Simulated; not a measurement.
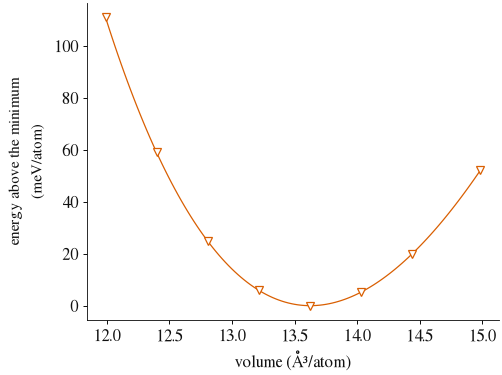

Plotted: energy above the minimum against volume.

Computed with an electronic-structure code: third-order Birch-Murnaghan fit to density functional energies at scaled volumes of the given relaxed cell, shape and atoms relaxed at each volume (as far as symmetry leaves them free); energies count from the fitted minimum; plane waves with PAW datasets, Γ-centred k mesh. Level: PBEsol, no spin polarisation.

### For which of these solids was it computed?
A. Ti₂AlC, P6_3/mmc (No. 194)
B. TiAl₂, Cmmm (No. 65)
C. Li₃Pb, Fm-3m (No. 225)

A, Ti₂AlC: energy above the minimum from 0.0 meV/atom to 111.0 meV/atom, V0 13.63 Å³/atom, B0 145 GPa. The others give: Li₃Pb, energy above the minimum from 0.0 meV/atom to 6.4 meV/atom, V0 18.12 Å³/atom, B0 27.1 GPa; TiAl₂, energy above the minimum from 0.0 meV/atom to 99.0 meV/atom, V0 15.56 Å³/atom, B0 115 GPa.

Run times: 21 of the runs behind this (inputs of 4 to 8 atoms) took 4.1 s to 2.7 min of wall time each (median 39 s), on 1 to 2 threads of various AMD EPYC, Arm Neoverse and Intel Xeon processors. The hosts were shared, and the program was a development build.
